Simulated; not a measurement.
**What a change does: single-point calculation on NbN**

System: NbN (Fm-3m, 2 atoms in the cell).
Method of run 1: DFT PBEsol, scalar-relativistic, plane waves, PAW, no spin polarisation.

The structure derives from an entry of the Crystallography Open Database. Text and figures count atoms from 1; the logs count them from 0 in places.

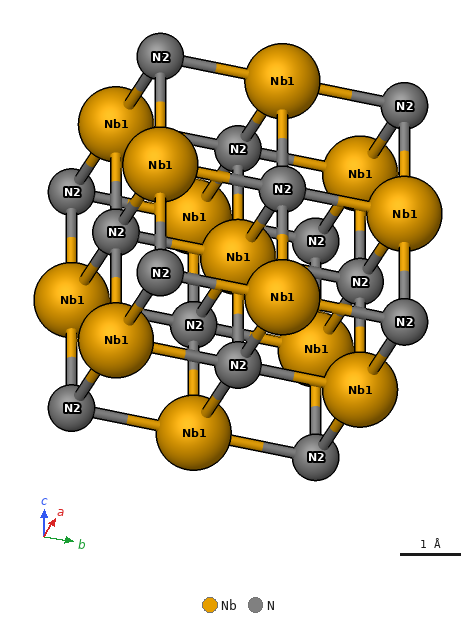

Fig. 1: The structure as given in the input (ball-and-stick view of the cell 4 times as large as that of the calculation, set on its symmetry axes, seen at an oblique angle; atoms are numbered from 1 in the order of the input).

### Input file, run 1
```yaml
crystal:
  lattice:
    - [0.0, 2.1945, 2.1945]
    - [2.1945, 0.0, 2.1945]
    - [2.1945, 2.1945, 0.0]
  atoms:
    - { symbol: Nb, position: [0.5, 0.5, 0.5] }
    - { symbol: "N", position: [0.0, 0.0, 0.0] }
basis:
  ecutwfc: 420
kpoints:
  mp_grid: { grid: [16, 16, 16] }
hamiltonian:
  xc: pbesol
scf:
  occupations: { method: gaussian, width: 0.1 }
output:
  forces: true
  stress: true
  eigenvalues: true
  populations: true
```

Launched with:
```bash
dft run input.yaml --threads 1 --pin off --max-ram 2560MiB --backend cpu --events-out ev --progress --plain --runs-dir out
```

Hardware: 1 thread of Arm Neoverse V1, 24 GiB of memory available, shared host.

### Output, shortened to warnings, some set-up lines, iterations and results (run 1)
```
Basis set: ecut = 420 eV, 411 PW (Γ), exchange–correlation on 48×48×48 points (8 copies of the dense FFT grid, shifted against one another)
Symmetry: 48 space group operations
k-points: 145 of 4096
Initial density: superposition of atomic densities (neutral atoms: chi_scale 0, normalization atom), corrected by the library's trained network
[...]
SCF iter   1: F=—  HF=-4876.256611 eV  |F-HF|=—  |Δ(HF+E_count)|=         —  Δρ=1.16e-2  dr2=2.72e-2  ethr=1.77e-3  ⟨swp⟩=5.1  Hψ=21886  notcnv=0  defer=16
SCF iter   2: F=—  HF=-4876.252489 eV  |F-HF|=—  |Δ(HF+E_count)|=   4.12e-3  Δρ=7.44e-3  dr2=1.23e-2  ethr=1.51e-4  ⟨swp⟩=1.0  Hψ=3625  notcnv=0  defer=17
SCF iter   3: F=—  HF=-4876.249563 eV  |F-HF|=—  |Δ(HF+E_count)|=   2.93e-3  Δρ=7.80e-4  dr2=7.40e-5  ethr=6.82e-5  ⟨swp⟩=2.1  Hψ=2558  notcnv=0  defer=18
SCF iter   4: F=—  HF=-4876.249537 eV  |F-HF|=—  |Δ(HF+E_count)|=   2.52e-5  Δρ=1.25e-4  dr2=2.84e-6  ethr=4.11e-7  ⟨swp⟩=2.2  Hψ=3334  notcnv=0  defer=18
SCF iter   5: F=-4876.249537 eV  HF=-4876.249537 eV  |F-HF|=1.81e-8  |Δ(HF+E_count)|=   3.81e-7  Δρ=1.39e-5  dr2=2.59e-8  ethr=1.58e-8  ⟨swp⟩=2.2  Hψ=2548  notcnv=0  defer=18
SCF iter   6: F=-4876.249537 eV  HF=-4876.249537 eV  |F-HF|=7.91e-11  |Δ(HF+E_count)|=   6.20e-9  Δρ=1.14e-6  dr2=5.03e-11  ethr=1.44e-10  ⟨swp⟩=5.1  Hψ=10295  notcnv=0
SCF 1 converged in 6 iterations: F = -4876.249537 eV  dr2 = 5.03e-11
SCF converged after 6 iterations
Free energy (F): -4876.249537 eV
Harris-Foulkes:  -4876.249537 eV  (|F-HF|=7.91e-11)
Internal energy: -4876.243311 eV  (E = F + TS)
E sigma→0 (E₀):  -4876.246424 eV
Entropy (-TS):   -0.006226 eV (-3.113 meV/atom)
Fermi energy:    20.538309 eV
--- Per-component energies (eV) ---
  E_band       = -10.449199
  E_kinetic    = 528.306121
  E_local      = -720.571893  (includes V_loc(G=0)·N_el)
  E_nonlocal   = 165.534974
  E_hartree    = 217.025001
  E_xc         = -235.635600
  E_vxc        = -290.744681  (∫ρ·V_xc dr)
  E_paw        = -3139.630427  (= ΣΔE_a)
  E_vpaw       = -127.023720  (= ΣTr[D̂ρ^β])
  E_aug_tail   = 0.000096  (compensation charges beyond the density's cutoff)
  E_ewald      = -1691.488391
  E_core_change = 0.216808  (= ΣΔE_core)
  E_smearing   = -0.006226  (= −TS)
  E_closure    = 0.000000  (closes the sum)
  Σ components = -4876.249537   (vs F -4876.249537, Δ=0.00e0)
--- Forces (eV/Å), atoms counted from 1 ---
  atom   1  Nb     0.00000000     0.00000000     0.00000000
  atom   2  N     -0.00000000     0.00000000    -0.00000000
  max |Σ_I F_I| component: 2.54e-29 eV/Å
--- Stress (GPa, compression-positive) ---
       -1.944817      -0.000000       0.000000
       -0.000000      -1.944817      -0.000000
       -0.000000      -0.000000      -1.944817
  P = ⅓ Tr σ = -1.9448 GPa (-19.448 kbar)
--- Löwdin populations: 2 sites ---
  site symbol       q [e]
     0     Nb     12.3244
     1      N      5.6070
  spilling = 0.003812 (of n_electrons = 18.000000)
```

Run 2 used a changed input.

### The two runs side by side

```csv
quantity,run 1,run 2
outcome,converged,converged
free energy per atom (eV),−2438.1248,−2438.1159
"energy per atom, smearing taken to zero (eV)",−2438.1232,−2438.1141
gap on the mesh (eV),0.00,0.00
pressure (GPa),−1.94,−1.75
largest force (eV/Å),0.000,0.000
SCF iterations,6,6
irreducible k-points,145,29
plane waves at Γ,411,411
wall time (shared host),4.2 s,1.1 s
```

Which change of the input explains these differences?

The change (lines with − go, lines with + come):
```diff
-  mp_grid: { grid: [16, 16, 16] }
+  mp_grid: { grid: [8, 8, 8] }
-  populations: true
```

The free energy of run 2 is 8.9 meV per atom higher, which measures how much it depends on this numerical setting. The pressure goes from −1.94 to −1.75 GPa. The number of SCF iterations is the same. The irreducible k-points go from 145 to 29.

### Output, shortened to warnings, some set-up lines, iterations and results (run 2)
```
Basis set: ecut = 420 eV, 411 PW (Γ), exchange–correlation on 48×48×48 points (8 copies of the dense FFT grid, shifted against one another)
Symmetry: 48 space group operations
k-points: 29 of 512
Initial density: superposition of atomic densities (neutral atoms: chi_scale 0, normalization atom), corrected by the library's trained network
[...]
SCF iter   1: F=—  HF=-4876.238107 eV  |F-HF|=—  |Δ(HF+E_count)|=         —  Δρ=1.12e-2  dr2=2.44e-2  ethr=1.77e-3  ⟨swp⟩=5.1  Hψ=4404  notcnv=0  defer=1
SCF iter   2: F=—  HF=-4876.234425 eV  |F-HF|=—  |Δ(HF+E_count)|=   3.68e-3  Δρ=7.10e-3  dr2=1.09e-2  ethr=1.36e-4  ⟨swp⟩=1.0  Hψ=725  notcnv=0  defer=1
SCF iter   3: F=—  HF=-4876.231863 eV  |F-HF|=—  |Δ(HF+E_count)|=   2.56e-3  Δρ=7.74e-4  dr2=7.50e-5  ethr=6.06e-5  ⟨swp⟩=2.0  Hψ=515  notcnv=0  defer=1
SCF iter   4: F=—  HF=-4876.231836 eV  |F-HF|=—  |Δ(HF+E_count)|=   2.71e-5  Δρ=1.27e-4  dr2=3.16e-6  ethr=4.17e-7  ⟨swp⟩=2.1  Hψ=666  notcnv=0  defer=1
SCF iter   5: F=-4876.231836 eV  HF=-4876.231836 eV  |F-HF|=2.16e-8  |Δ(HF+E_count)|=   5.13e-7  Δρ=1.43e-5  dr2=3.02e-8  ethr=1.76e-8  ⟨swp⟩=2.1  Hψ=528  notcnv=0  defer=1
SCF iter   6: F=-4876.231836 eV  HF=-4876.231836 eV  |F-HF|=7.82e-11  |Δ(HF+E_count)|=   7.87e-9  Δρ=1.04e-6  dr2=4.17e-11  ethr=1.68e-10  ⟨swp⟩=5.0  Hψ=2057  notcnv=0
SCF 1 converged in 6 iterations: F = -4876.231836 eV  dr2 = 4.17e-11
SCF converged after 6 iterations
Free energy (F): -4876.231836 eV
Harris-Foulkes:  -4876.231836 eV  (|F-HF|=7.82e-11)
Internal energy: -4876.224746 eV  (E = F + TS)
E sigma→0 (E₀):  -4876.228291 eV
Entropy (-TS):   -0.007089 eV (-3.545 meV/atom)
Fermi energy:    20.573244 eV
--- Per-component energies (eV) ---
  E_band       = -10.363773
  E_kinetic    = 528.365183
  E_local      = -720.679183  (includes V_loc(G=0)·N_el)
  E_nonlocal   = 165.545854
  E_hartree    = 217.092912
  E_xc         = -235.636220
  E_vxc        = -290.745848  (∫ρ·V_xc dr)
  E_paw        = -3139.641805  (= ΣΔE_a)
  E_vpaw       = -127.035672  (= ΣTr[D̂ρ^β])
  E_aug_tail   = 0.000096  (compensation charges beyond the density's cutoff)
  E_ewald      = -1691.488391
  E_core_change = 0.216808  (= ΣΔE_core)
  E_smearing   = -0.007089  (= −TS)
  E_closure    = 0.000000  (closes the sum)
  Σ components = -4876.231836   (vs F -4876.231836, Δ=0.00e0)
--- Forces (eV/Å), atoms counted from 1 ---
  atom   1  Nb     0.00000000    -0.00000000    -0.00000000
  atom   2  N     -0.00000000     0.00000000     0.00000000
  max |Σ_I F_I| component: 3.02e-29 eV/Å
--- Stress (GPa, compression-positive) ---
       -1.751474      -0.000000      -0.000000
       -0.000000      -1.751474       0.000000
        0.000000       0.000000      -1.751474
  P = ⅓ Tr σ = -1.7515 GPa (-17.515 kbar)
```
